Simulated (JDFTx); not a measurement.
# PbS: 7 runs along one coordinate

System: PbS (Fm-3m, 2 atoms in the cell).
Method: Kohn-Sham DFT of a periodic cell, PBEsol, PseudoDojo-SR-PBEsol-0.4.1-standard, no spin polarisation (JDFTx 1.7.0 (patched build)).

The 7 runs differ only in the geometry, by an even scaling of the cell at fixed fractional positions. The structure derives from an entry of the Crystallography Open Database.

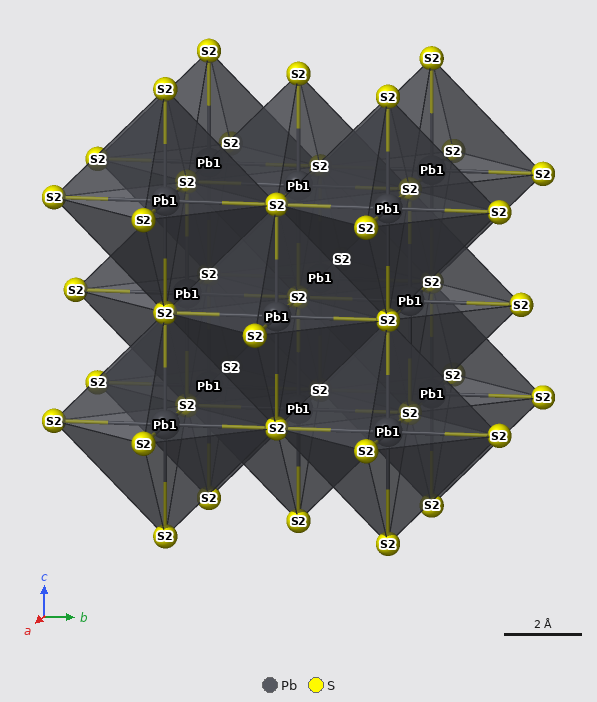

Figure 1. The structure of run 4 (polyhedral view of the cell 4 times as large as that of the calculation, set on its symmetry axes, seen slightly off an axis; polyhedra are completed across the faces of the cell; atoms are numbered from 1 in the order of the input). An atom can appear more than once, as a periodic image.

## Input of run 4
```
lattice \
    0.0000000000     5.6044552541     5.6044552541 \
    5.6044552541     0.0000000000     5.6044552541 \
    5.6044552541     5.6044552541     0.0000000000
coords-type Lattice
ion Pb     0.0000000000     0.0000000000     0.0000000000 1
ion S      0.5000000000     0.5000000000     0.5000000000 1

ion-species pseudo/Pb.upf
ion-species pseudo/S.upf
elec-cutoff 28 224
elec-ex-corr gga-PBEsol
kpoint-folding 8 8 8
elec-smearing Fermi 0.0018374661
elec-n-bands 16
electronic-SCF nIterations 100 energyDiffThreshold 1e-09
electronic-minimize nIterations 30 energyDiffThreshold 1e-7
forces-output-coords Cartesian

dump-name run.$VAR
dump End Ecomponents EigStats BandEigs Kpoints Forces Stress ElecDensity Dtot KEdensity
```

Command:
```bash
jdftx -c 1 -i PbS.in -o PbS.out
```

Run 2 differs from it as follows:
```diff
-    0.0000000000     5.6044552541     5.6044552541 \
-    5.6044552541     0.0000000000     5.6044552541 \
-    5.6044552541     5.6044552541     0.0000000000
+    0.0000000000     5.5287100871     5.5287100871 \
+    5.5287100871     0.0000000000     5.5287100871 \
+    5.5287100871     5.5287100871     0.0000000000
```

## Results, with one run withheld

```tsv
run	volume per atom (Å³)	free energy per atom, from the lowest run given (meV)	pressure (GPa)	gap on the mesh (eV)
1	24.521	11.07	3.11	0.01
2	25.042	?	?	?
3	25.564	0.00	0.37	0.18
4	26.086	0.74	−0.82	0.26
5	26.607	5.15	−1.88	0.33
6	27.129	12.86	−2.85	0.40
7	27.651	23.55	−3.71	0.46
```

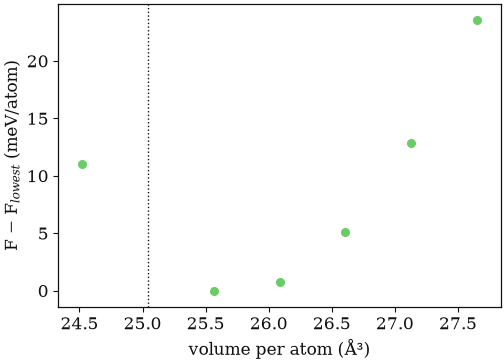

Figure 2. Free energy per atom of the runs given; the dotted line marks run 2.

Fit the runs given and predict run 2.

A cubic polynomial in V^(−2/3) (the Birch–Murnaghan form), fitted to the 6 runs given, misses them by at most 0.01 meV per atom. With x = V^(−2/3) − 0.11329 Å⁻², it reads F = 1.5793 − 2397.1 x + 8.1352e+05 x² + 1.822e+05 x³ (meV per atom). At run 2 it gives 3.30 meV per atom, and the run itself gives 3.31. The slope of the fit gives a pressure −dF/dV of 1.68 GPa there, and the run prints 1.67 GPa. The fit has its minimum at 25.722 Å³ per atom, where V d²F/dV² gives 59.4 GPa: the bulk modulus at this level, since symmetry fixes the shape and the positions. The gap on the mesh goes, without turning, from 0.01 eV in run 1 to 0.46 eV in run 7; run 2 has 0.10 eV. These are gaps of this functional on this mesh, which can miss the band edges; they aren't the measured gap.

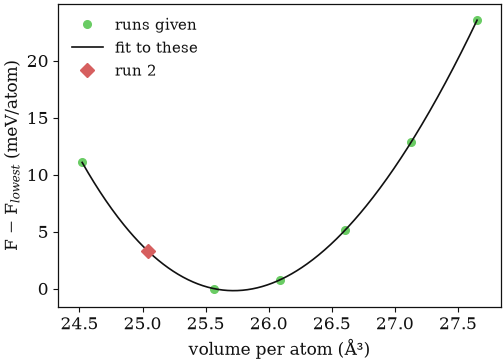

Figure 3. The fit and the withheld run.

## Some lines of the output (run 2)
```
[...]
unit cell volume = 337.988
     Etot =      -70.6591342545330008
        F =      -70.6591674125793929
	HOMO-LUMO gap: +0.003765
	Optical gap  : +0.003765 at state 4 ( [ +0.000000 +0.000000 +0.500000 ] spin 0 )
```

Notes: Spin–orbit coupling is left out, which matters for Pb.

Run times: 7 timed runs behind this (PBEsol equation of state; inputs of 2 atoms) needed 25 to 27 s of wall time each (median 27 s), on one thread of AMD EPYC 9R45 (Zen 5). The hosts were shared with other jobs, which can slow a run.
